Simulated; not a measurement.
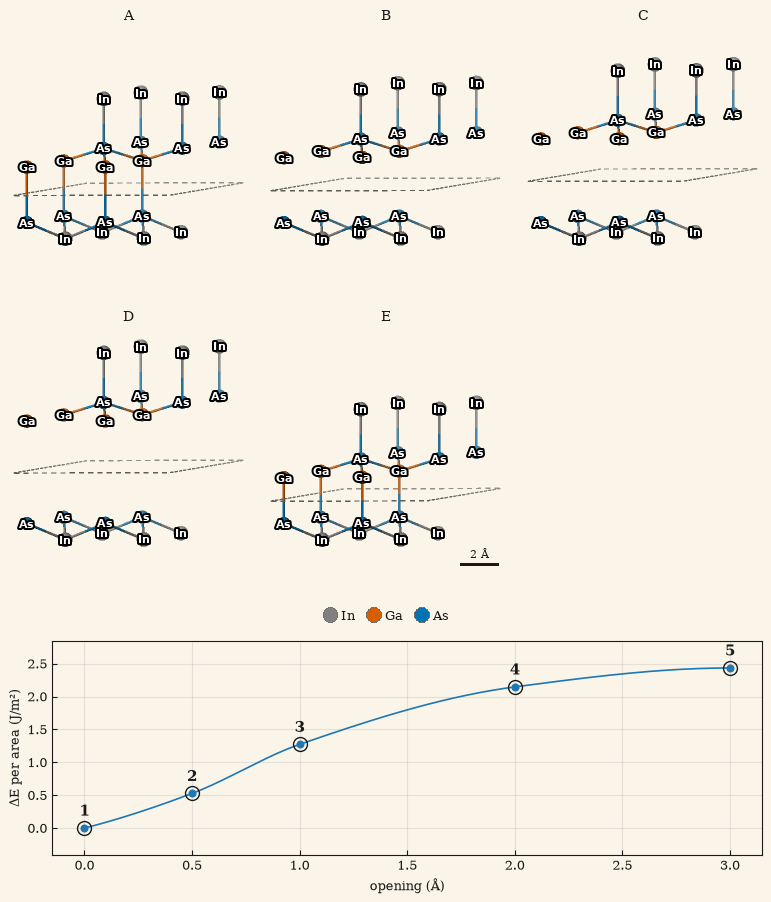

Energy scan for crystalline InGaAs$_{2}$ (R3m), in which the crystal is pulled apart rigidly along the normal of the (0 0 −1) plane of the conventional cell, at a cut between a plane of As below and one of Ga above, 2.45 Å apart. One cut stands in each cell, which starts 20.5 Å high; nothing is relaxed, and the dashed outline marks the cut. The frames are shuffled; the numbered points of the plot belong to them. A ball-and-stick model of the layers on both sides of the cut, seen from the side, nearly along the cut plane.

All numbers below come from DFT r2SCAN, scalar-relativistic, plane waves, PAW. (plane-wave cutoff 500 eV; k-point mesh 9 × 9 × 2; occupations gaussian; smearing width 0.03 eV; no spin polarisation). Energies (free energies at the smearing named) are counted from the relaxed crystal.

> Match the frames to the points.

Point 1 is frame E (the opening 0.00 Å, 0.000 J/m²); 2 is frame A (the opening 0.50 Å, 0.527 J/m²); 3 is frame B (the opening 1.00 Å, 1.273 J/m²); 4 is frame C (the opening 2.00 Å, 2.146 J/m²); 5 is frame D (the opening 3.00 Å, 2.434 J/m²). At the widest opening, 3.00 Å, the energy has risen by 2.434 J/m², and it is still rising, so the work of separation is somewhat larger. The steepest rise lies between 0.50 Å and 1.00 Å, with a mean traction of about 15 GPa. The band gap on the mesh, 0.12 eV in the reference, closes at 0.50 Å, 1.00 Å, 2.00 Å, 3.00 Å.

Time and hardware: 5 of the runs behind this (r2SCAN single point; inputs of 12 atoms) needed 22 to 49 s of wall time each (median 30 s), on 2 threads of AMD EPYC 9R45 (Zen 5). Launch command: `dft run input.yaml --threads 2 --pin off --max-ram 5120MiB --backend cpu --events-out ev --progress --plain --runs-dir out`. The hosts were shared, so the times are rough. The program was a development build.
